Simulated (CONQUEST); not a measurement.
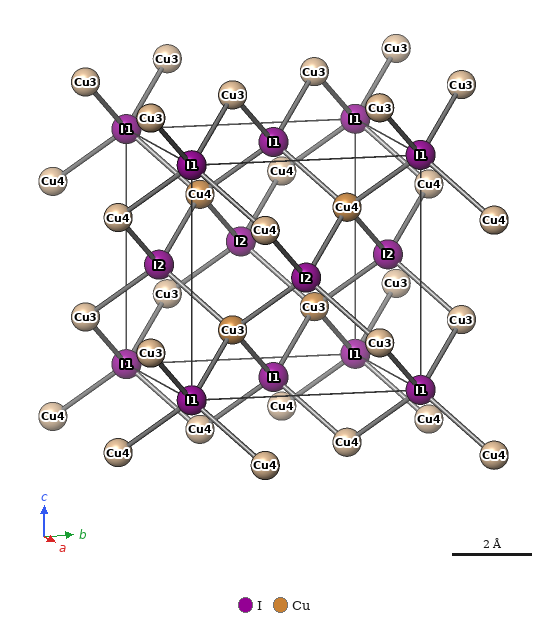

**Figure 1.** The structure as given in the input (ball-and-stick view of the cell 2 times as large as that of the calculation, set on its symmetry axes, seen slightly off an axis; neighbours outside the cell are drawn fainter; atoms are numbered from 1 in the order of the input). Near neighbours in the crystal (not all of them lie inside the picture): I has 4 Cu at 2.63 Å; Cu has 4 I at 2.63 Å.

CuI: molecular dynamics (part 1 of 4)

System: CuI (F-43m, 4 atoms in the cell).
Method: Kohn-Sham DFT of a periodic cell, PBE, PseudoDojo NC PBE, spin-polarised (CONQUEST 1.3).

The structure derives from an entry of the Crystallography Open Database.

### Input file
```
IO.Title CuI
IO.Coordinates coords.dat
IO.FractionalAtomicCoords T
IO.Iprint 2
IO.Iprint_init 1
General.NumberOfSpecies 3
General.PseudopotentialType hamann
General.DistanceUnits A
AtomMove.TypeOfRun md
Grid.GridCutoff 100
DM.SolutionMethod diagon
Diag.MPMesh T
Diag.GammaCentred T
Diag.MPMeshX 5
Diag.MPMeshY 5
Diag.MPMeshZ 3
Diag.kT 0.00734986
minE.SCTolerance 1e-5
Diag.SmearingType 1
Diag.MPOrder 2
SC.MaxIters 100
IO.AtomChargeOutput T
Spin.SpinPolarised T
Spin.FixSpin F
SC.LinearMixingFactor 0.3
SC.MaxPulay 8
AtomMove.NumSteps 20
AtomMove.WriteExtXYZ T
AtomMove.OutputFreq 1
AtomMove.WriteXSF F
AtomMove.IonTemperature 300
AtomMove.Timestep 2
MD.Ensemble nvt
General.RNGSeed 643
MD.Thermostat svr
MD.tauT 100
%block ChemicalSpeciesLabel
1 126.900 I
2 63.550 Cu_1
3 63.550 Cu_2
%endblock
%block I
Atom.SpinNeUp 3.5000
Atom.SpinNeDn 3.5000
%endblock
%block Cu_1
Atom.SpinNeUp 9.8000
Atom.SpinNeDn 9.2000
%endblock
%block Cu_2
Atom.SpinNeUp 9.2000
Atom.SpinNeDn 9.8000
%endblock
```

Run on 1 thread of Intel Xeon (Sapphire Rapids), 16 GiB of memory available, shared host.

Launch command:
```bash
Conquest
```

### What the program printed
```
Simulation cell dimensions:     4.2872 A  x     4.2872 A  x     6.0630 A

      Atomic coordinates (A )
         Atom         X         Y         Z  Species
            1    0.0000    0.0000    0.0000        1
            2    4.0508    4.0508    5.7287        1
            3    0.0000    4.0508    2.8644        2
            4    4.0508    0.0000    8.5931        3

         Monkhorst-Pack mesh:   5 x   5 x   3 gamma-centred
        This calculation includes non-local pseudopotentials,
         with a maximum core radius of      7.11619042

    Job title: CuI
    Job to be run: NVT MD run for    20 steps
      Initial ion temperature:   300.000K

    Ground state search:
      Support functions represented with PAO basis
      1:1 PAO to SF mapping
      Spin-polarised electrons; population difference free
      Solving for the K matrix using diagonalisation
      Using order  2 Methfessel-Paxton smearing

    Integration grid size:     40 x   40 x   60

    Integration grid spacing:  0.107 A  x 0.107 A  x 0.101 A

    Number of species:  3
    --------------------------------------------------------
    |   #  mass (au)  Charge (e)  SF Rad (A )  NSF  Label  |
    --------------------------------------------------------
    |   1    126.900       7.000        3.644    9  I      |
    |   2     63.550      19.000        3.966   13  Cu_1   |
    |   3     63.550      19.000        3.966   13  Cu_2   |
    --------------------------------------------------------
          SCF tolerance:                 0.00001000
          SCF iterations:               100

    The functional used will be GGA PBE96

           radial cut-off to be used is taken to be max PAO cut-off radius for this species:    6.503269

           greatest ang. mom. for making density from PAOs:  2

           radial cut-off to be used is taken to be max PAO cut-off radius for this species:    7.116190

           greatest ang. mom. for making density from PAOs:  2

           radial cut-off to be used is taken to be max PAO cut-off radius for this species:    7.116190

           greatest ang. mom. for making density from PAOs:  2
    Minimum blocs/proc is     1500. Maximum blocs/proc is     1500
    set_atom_dens: In set_atomic_density, electrons (spin=1):      26.000000000000
    set_atom_dens: In set_atomic_density, electrons (spin=2):      26.000000000000
 matrix_size & matrix_size_padH =           44          44

    Screened ion int: energy:    -347.319596082928 Ha

    md_run: starting MD run with     20 steps
    init_md: MD ensemble is nvt
    init_vel: initial kinetic energy is     300.000 K
    init_thermo: starting
    init_thermo: Thermostat type: svr
    init_thermo: Extended system: F
    init_thermo:Target temperature        T_ext =     300.00
    init_thermo:Coupling time period      tau_T =     100.00
    init_baro:Barostat type:   none
    init_baro:Extended system: F
      PulayMixSC: Starting Pulay mixing, A_up =  0.300 A_dn =  0.300
      PulayMixSC: Spin populations are to be relaxed.
          Harris-Foulkes Energy            :      -405.077740956365176 Ha
          Free Energy (E-TS)               :      -405.077738546898388 Ha
      PulayMixSC: Pulay iteration     1 residual:              0.42014E-02
          Harris-Foulkes Energy            :      -405.063001463315231 Ha
          Free Energy (E-TS)               :      -405.062979487317818 Ha
      PulayMixSC: Pulay iteration     2 residual:              0.27622E-02
          Harris-Foulkes Energy            :      -405.063262406406352 Ha
          Free Energy (E-TS)               :      -405.063237109974182 Ha
      PulayMixSC: Pulay iteration     3 residual:              0.11260E-02
          Harris-Foulkes Energy            :      -405.063765258263572 Ha
          Free Energy (E-TS)               :      -405.063741763914322 Ha
      PulayMixSC: Pulay iteration     4 residual:              0.16251E-03
          Harris-Foulkes Energy            :      -405.063677905661507 Ha
          Free Energy (E-TS)               :      -405.063655025133073 Ha
      PulayMixSC: Pulay iteration     5 residual:              0.85277E-04
          Harris-Foulkes Energy            :      -405.063644811271786 Ha
          Free Energy (E-TS)               :      -405.063620959070136 Ha
      PulayMixSC: Pulay iteration     6 residual:              0.19439E-04
          Harris-Foulkes Energy            :      -405.063642430912523 Ha
          Free Energy (E-TS)               :      -405.063618754869481 Ha
      PulayMixSC: Pulay iteration     7 residual:              0.43475E-05
      PulayMixSC: Reached SCF tolerance of  0.43475E-05 after      7 iterations
      | Number of electrons (u/d)=        26.000036       26.000036
      | GS Energy with kT -> 0   =      -405.063624673880213 Ha
      | Free Energy as E-TS      =      -405.063618754869481 Ha
      |* Harris-Foulkes energy   =      -405.063642430912523 Ha
      |* DFT total energy        =      -405.063642420207429 Ha

      force: Maximum force :        0.00000000(Ha/A ) on atom         4 in z direction
      force: Force Residual:        0.00000000 Ha/A
      force: Total stress:         -2.79641814    -2.79641814    -2.68819662 GPa
      force: Average pressure:      2.76034430 GPa

      get_E_and_F: Change in energy during last step of electronic optimisation:  0.23804E-05

    MD step:      0 KE:         0.00570018 Ha IntEnergy:        -405.06364243 Ha TotalEnergy:        -405.05794225 Ha
    Ionic temperature       :    300.00000000 K
    write_md_data: starting

    md_run: iteration     1
    integrate_pt: first call
    update_pos_and_box: starting

    Screened ion int: energy:    -347.319486676072 Ha

      PulayMixSC: Starting Pulay mixing, A_up =  0.300 A_dn =  0.300
      PulayMixSC: Spin populations are to be relaxed.
          Harris-Foulkes Energy            :      -405.063610515149378 Ha
          Free Energy (E-TS)               :      -405.063586860207181 Ha
      PulayMixSC: Pulay iteration     1 residual:              0.16989E-04
          Harris-Foulkes Energy            :      -405.063609421665490 Ha
          Free Energy (E-TS)               :      -405.063585753373161 Ha
      PulayMixSC: Pulay iteration     2 residual:              0.10265E-04
          Harris-Foulkes Energy            :      -405.063609173324608 Ha
          Free Energy (E-TS)               :      -405.063585503851357 Ha
      PulayMixSC: Pulay iteration     3 residual:              0.43948E-05
      PulayMixSC: Reached SCF tolerance of  0.43948E-05 after      3 iterations
      | Number of electrons (u/d)=        26.000023       26.000023
      | GS Energy with kT -> 0   =      -405.063591421219655 Ha
      | Free Energy as E-TS      =      -405.063585503851357 Ha
      |* Harris-Foulkes energy   =      -405.063609173324608 Ha
      |* DFT total energy        =      -405.063609135099227 Ha

      force: Maximum force :        0.00393409(Ha/A ) on atom         4 in y direction
      force: Force Residual:        0.00280719 Ha/A
      force: Total stress:         -2.73228733    -2.80113001    -2.65570071 GPa
      force: Average pressure:      2.72970602 GPa

      get_E_and_F: Change in energy during last step of electronic optimisation:  0.24834E-06
    integrate_pt: second call

    MD step:      1 KE:         0.00566944 Ha IntEnergy:        -405.06360917 Ha TotalEnergy:        -405.05793973 Ha
    Ionic temperature       :    298.38255089 K
    Maximum force:               0.00393409 Ha/A
    Force Residual:              0.00280719 Ha/A
    Energy change:               0.00003326 Ha
    Conserved quantity H'   :   -405.05793973 Ha
    Components of conserved quantity
    Kinetic energy          :      0.00566944 Ha
    Potential energy        :   -405.06360917 Ha
    SVR energy              :      0.00132370 Ha

      Simulation cell dimensions:     4.2872 A  x     4.2872 A  x     6.0630 A

      Atomic coordinates (A )
         Atom         X         Y         Z  Species
            1    8.0990    8.0999   11.4538        1
            2    4.0487    4.0447    5.7372        1
            3    8.1015    4.0547    2.8669        2
            4    4.0604    0.0116    8.5808        3
    get_T_and_KE: KE:     0.005008 Ha
    get_T_and_KE: T:    263.549263 K
    get_P_and_stress:  P:     2.860313 GPa
    get_P_and_stress: PV:     0.000000 Ha
    write_md_data: starting

    md_run: iteration     2
    integrate_pt: first call
    update_pos_and_box: starting

    Screened ion int: energy:    -347.319183069900 Ha

      PulayMixSC: Starting Pulay mixing, A_up =  0.300 A_dn =  0.300
      PulayMixSC: Spin populations are to be relaxed.
          Harris-Foulkes Energy            :      -405.063542178092348 Ha
          Free Energy (E-TS)               :      -405.063518509939229 Ha
      PulayMixSC: Pulay iteration     1 residual:              0.15768E-04
          Harris-Foulkes Energy            :      -405.063541245323108 Ha
          Free Energy (E-TS)               :      -405.063517577522703 Ha
      PulayMixSC: Pulay iteration     2 residual:              0.94340E-05
      PulayMixSC: Reached SCF tolerance of  0.94340E-05 after      2 iterations
      | Number of electrons (u/d)=        26.000010       26.000010
      | GS Energy with kT -> 0   =      -405.063523494472804 Ha
      | Free Energy as E-TS      =      -405.063517577522703 Ha
      |* Harris-Foulkes energy   =      -405.063541245323108 Ha
      |* DFT total energy        =      -405.063540900591818 Ha

      force: Maximum force :        0.00708044(Ha/A ) on atom         4 in y direction
      force: Force Residual:        0.00486493 Ha/A
      force: Total stress:         -2.68048560    -2.78716926    -2.65054485 GPa
      force: Average pressure:      2.70606657 GPa

      get_E_and_F: Change in energy during last step of electronic optimisation:  0.93277E-06
    integrate_pt: second call

    MD step:      2 KE:         0.00493185 Ha IntEnergy:        -405.06354125 Ha TotalEnergy:        -405.05860940 Ha
    Ionic temperature       :    259.56291560 K
    Maximum force:               0.00708044 Ha/A
    Force Residual:              0.00486493 Ha/A
    Energy change:               0.00006793 Ha
    Conserved quantity H'   :   -405.05728570 Ha
    Components of conserved quantity
    Kinetic energy          :      0.00493185 Ha
    Potential energy        :   -405.06354125 Ha
    SVR energy              :     -0.00115634 Ha

      Simulation cell dimensions:     4.2872 A  x     4.2872 A  x     6.0630 A

      Atomic coordinates (A )
         Atom         X         Y         Z  Species
            1    8.0966    8.0984   11.4504        1
            2    4.0466    4.0390    5.7452        1
            3    8.1014    4.0584    2.8692        2
            4    4.0693    0.0224    8.5692        3
    get_T_and_KE: KE:     0.006172 Ha
    get_T_and_KE: T:    324.821502 K
    get_P_and_stress:  P:     2.867038 GPa
    get_P_and_stress: PV:     0.000000 Ha
    write_md_data: starting

    md_run: iteration     3
    integrate_pt: first call
    update_pos_and_box: starting

    Screened ion int: energy:    -347.318613050983 Ha

      PulayMixSC: Starting Pulay mixing, A_up =  0.300 A_dn =  0.300
      PulayMixSC: Spin populations are to be relaxed.
          Harris-Foulkes Energy            :      -405.063407541602373 Ha
          Free Energy (E-TS)               :      -405.063383875831448 Ha
      PulayMixSC: Pulay iteration     1 residual:              0.16312E-04
          Harris-Foulkes Energy            :      -405.063406471803546 Ha
          Free Energy (E-TS)               :      -405.063382823898507 Ha
      PulayMixSC: Pulay iteration     2 residual:              0.10066E-04
          Harris-Foulkes Energy            :      -405.063406437888887 Ha
          Free Energy (E-TS)               :      -405.063382798800774 Ha
      PulayMixSC: Pulay iteration     3 residual:              0.44641E-05
      PulayMixSC: Reached SCF tolerance of  0.44641E-05 after      3 iterations
      | Number of electrons (u/d)=        26.000022       26.000022
      | GS Energy with kT -> 0   =      -405.063388708572802 Ha
      | Free Energy as E-TS      =      -405.063382798800774 Ha
      |* Harris-Foulkes energy   =      -405.063406437888887 Ha
      |* DFT total energy        =      -405.063406403791760 Ha

      force: Maximum force :        0.00932431(Ha/A ) on atom         4 in y direction
      force: Force Residual:        0.00719132 Ha/A
      force: Total stress:         -2.54736078    -2.88654868    -2.65760643 GPa
      force: Average pressure:      2.69717197 GPa

      get_E_and_F: Change in energy during last step of electronic optimisation:  0.33915E-07
    integrate_pt: second call

    MD step:      3 KE:         0.00603439 Ha IntEnergy:        -405.06340644 Ha TotalEnergy:        -405.05737205 Ha
    Ionic temperature       :    317.58939906 K
    Maximum force:               0.00932431 Ha/A
    Force Residual:              0.00719132 Ha/A
    Energy change:               0.00013481 Ha
    Conserved quantity H'   :   -405.05852840 Ha
    Components of conserved quantity
    Kinetic energy          :      0.00603439 Ha
    Potential energy        :   -405.06340644 Ha
    SVR energy              :     -0.00126341 Ha

      Simulation cell dimensions:     4.2872 A  x     4.2872 A  x     6.0630 A

      Atomic coordinates (A )
         Atom         X         Y         Z  Species
            1    8.0940    8.0967   11.4466        1
            2    4.0444    4.0326    5.7541        1
            3    8.1013    4.0626    2.8719        2
            4    4.0791    0.0343    8.5564        3
    get_T_and_KE: KE:     0.006088 Ha
    get_T_and_KE: T:    320.401720 K
    get_P_and_stress:  P:     2.855953 GPa
    get_P_and_stress: PV:     0.000000 Ha
    write_md_data: starting

    md_run: iteration     4
    integrate_pt: first call
    update_pos_and_box: starting

    Screened ion int: energy:    -347.317800376836 Ha

      PulayMixSC: Starting Pulay mixing, A_up =  0.300 A_dn =  0.300
      PulayMixSC: Spin populations are to be relaxed.
          Harris-Foulkes Energy            :      -405.063216286289617 Ha
          Free Energy (E-TS)               :      -405.063192654085867 Ha
      PulayMixSC: Pulay iteration     1 residual:              0.17514E-04
          Harris-Foulkes Energy            :      -405.063214579939483 Ha
          Free Energy (E-TS)               :      -405.063190971590416 Ha
      PulayMixSC: Pulay iteration     2 residual:              0.10405E-04
          Harris-Foulkes Energy            :      -405.063214484398600 Ha
          Free Energy (E-TS)               :      -405.063190884657047 Ha
      PulayMixSC: Pulay iteration     3 residual:              0.47526E-05
      PulayMixSC: Reached SCF tolerance of  0.47526E-05 after      3 iterations
      | Number of electrons (u/d)=        26.000021       26.000021
      | GS Energy with kT -> 0   =      -405.063196784592435 Ha
      | Free Energy as E-TS      =      -405.063190884657047 Ha
      |* Harris-Foulkes energy   =      -405.063214484398600 Ha
      |* DFT total energy        =      -405.063214441245862 Ha

      force: Maximum force :        0.01172730(Ha/A ) on atom         4 in y direction
      force: Force Residual:        0.00941367 Ha/A
      force: Total stress:         -2.47928734    -2.94681023    -2.65660636 GPa
      force: Average pressure:      2.69423464 GPa

      get_E_and_F: Change in energy during last step of electronic optimisation:  0.95541E-07
    integrate_pt: second call

    MD step:      4 KE:         0.00589178 Ha IntEnergy:        -405.06321448 Ha TotalEnergy:        -405.05732271 Ha
    Ionic temperature       :    310.08397218 K
    Maximum force:               0.01172730 Ha/A
    Force Residual:              0.00941367 Ha/A
    Energy change:               0.00019195 Ha
    Conserved quantity H'   :   -405.05858611 Ha
    Components of conserved quantity
    Kinetic energy          :      0.00589178 Ha
    Potential energy        :   -405.06321448 Ha
    SVR energy              :      0.00010366 Ha

      Simulation cell dimensions:     4.2872 A  x     4.2872 A  x     6.0630 A

      Atomic coordinates (A )
         Atom         X         Y         Z  Species
            1    8.0913    8.0950   11.4429        1
            2    4.0422    4.0264    5.7629        1
            3    8.1012    4.0667    2.8746        2
            4    4.0888    0.0459    8.5437        3
    get_T_and_KE: KE:     0.005208 Ha
    get_T_and_KE: T:    274.103938 K
    get_P_and_stress:  P:     2.830072 GPa
    get_P_and_stress: PV:     0.000000 Ha
    write_md_data: starting

    md_run: iteration     5
    integrate_pt: first call
    update_pos_and_box: starting

    Screened ion int: energy:    -347.316827037054 Ha
```

Time and hardware: the PBE dynamics run behind this needed 3.5 min (wall time) on one thread of Intel Xeon Platinum 8488C (Sapphire Rapids). The machine was shared with other jobs, which can slow a run.
